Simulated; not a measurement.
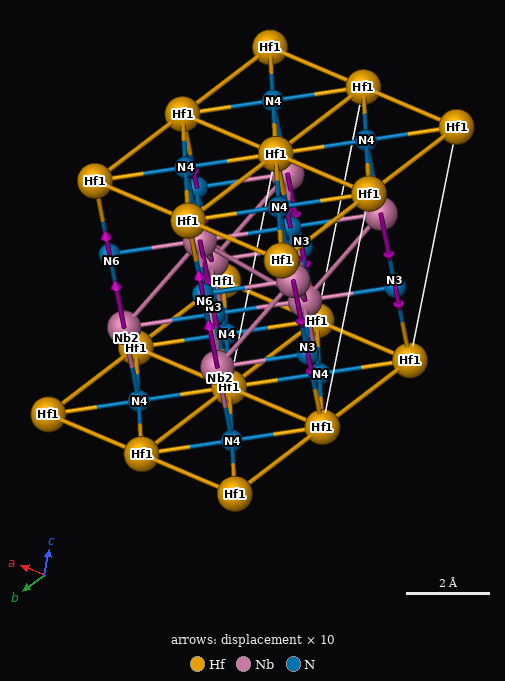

This is a relaxation of a crystal of HfNb$_{2}$N$_{3}$ (set up in I4/mmm). The starting structure is drawn; purple arrows show the displacements (the part carried along by the change of the cell is left out), 10 times their true length.

A ball-and-stick model of the cell of the calculation, repeated 2 × 2 × 1 with one cell outlined, seen from a free direction.

Case: superlattice of 1 and 2 planes along [0 0 1].

Computed with DFT PBE, scalar-relativistic, plane waves, PAW. Set-up: plane-wave cutoff 420 eV; k-point mesh 12 × 12 × 12; occupations gaussian; smearing width 0.1 eV; no spin polarisation; cell and atoms relaxed; force threshold 0.01 eV/Å; at most 45 steps.

### Describe the change and its energy.

The largest moves relative to the cell, 0.15 Å, are those of Nb atoms. Largest moves by element: Nb 0.15 Å, N 0.07 Å. Hf stays in place. The volume changes by +1.0 %, with a = b 3.156 → 3.153 Å (−0.1 %), c 7.058 → 7.132 Å (+1.1 %), α 102.9° → 102.8°, β 102.9° → 102.8°. Some distances before and after: Nb–Nb 3.156 → 2.972 Å, N–Nb 2.232 → 2.405 Å, Hf–Nb 3.156 → 3.279 Å, Hf–N 2.232 → 2.183 Å. Bond angles that change, for instance: Nb–N–Nb 180.0° → 168.7°, Hf–N–Nb 90.0° → 95.7°, Nb–N–Nb 90.0° → 84.3°. The space group stays I4/mmm (No. 139). After 7 accepted moves (10 points after the start) the energy has fallen by 28.0 meV per atom. Largest force component: 0.96 eV/Å at the start, 0.0004 eV/Å at the end. Pressure: 0.17 GPa at the start and −0.01 GPa at the end. The line search rejected the trial step at point 2 of the run. The SCF was repeated twice at an unchanged geometry on a basis and grid sized afresh for the cell, which shifted the energy by 0.3 meV per atom at most.

Run time: the PBE cell relaxation behind this (6 atoms in its input) took 93 s of wall time on 2 threads of Intel Xeon Platinum 8488C (Sapphire Rapids), with a peak memory of 0.7 GiB. Launch command: `dft run input.yaml --threads 2 --pin off --max-ram 5120MiB --backend cpu --events-out ev --progress --plain --runs-dir out`. The host was shared, so the time is rough. The program was a development build.
